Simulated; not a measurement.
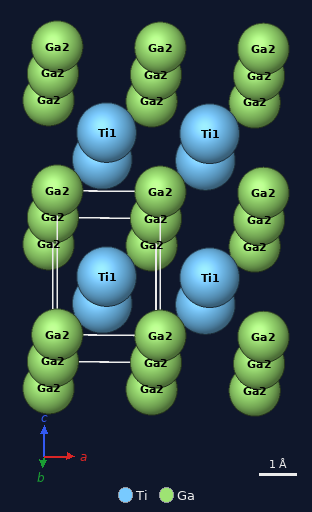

This is the input geometry for a relaxation of crystalline TiGa (a generated structure, set up in P4/mmm). Style: spheres-only. Shown: the cell of the calculation, repeated 2 × 2 × 2 with one cell outlined, from a free direction.

Case: Al → Ga on all its sites, cell and atoms relaxed.

These are results of DFT PBE, scalar-relativistic, plane waves, PAW, not measurements.

The input:
```yaml
crystal:
  lattice:
    - [2.8284583564, 0.0, 0.0]
    - [0.0, 2.8284583564, 0.0]
    - [0.0, 0.0, 4.0881280954]
  atoms:
    - { symbol: Ti, position: [0.5, 0.5, 0.5] }
    - { symbol: Ga, position: [0.0, 0.0, 0.0] }
basis:
  ecutwfc: 420
kpoints:
  mp_grid: { grid: [14, 14, 10] }
hamiltonian:
  xc: pbe
scf:
  occupations: { method: gaussian, width: 0.1 }
output:
  forces: true
  stress: true
  eigenvalues: true
relax:
  adjacent_minimum: "off"
  f_tol: 0.01
  max_steps: 60
  cell: { stress_tol: 0.1 }
```

Run as
```bash
dft run input.yaml --threads 1 --pin off --max-ram 2560MiB --backend cpu --events-out ev --progress --plain --runs-dir out
```

**Where does the relaxation end?**

No atom moves by more than 0.005 Å relative to the cell. The drawn cell changes as follows: a = b 2.828 → 2.815 Å (−0.5 %), c 4.088 → 3.976 Å (−2.7 %); the volume changes by −3.6 %. Some distances before and after: Ti1–Ga2 2.860 → 2.813 Å, Ga2–Ga2 2.828 → 2.815 Å, Ti1–Ti1 2.828 → 2.815 Å. The space group stays P4/mmm (No. 123). The energy falls by 9.5 meV per atom in 3 accepted moves (4 points after the start). All forces vanish by symmetry, so only the cell relaxes. Pressure: −4.01 GPa at the start and 0.01 GPa at the end. At 1 point the geometry stayed and the basis and grid were re-selected for the new cell (energy shift of 0.1 meV per atom at most each time).

After the run, drawn alike:

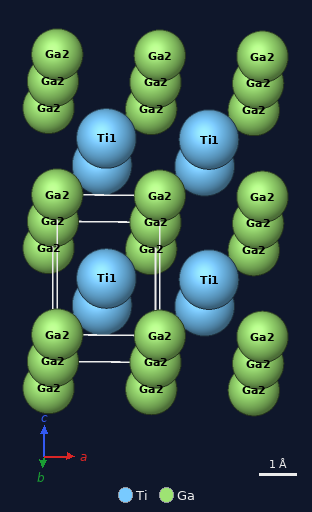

Time and hardware: the PBE cell relaxation behind this (2 atoms in its input) took 18 s of wall time on one thread of Intel Xeon 6975P-C (Granite Rapids), with a peak memory of 0.45 GiB. The host was shared, so the time is rough. The program was a development build.
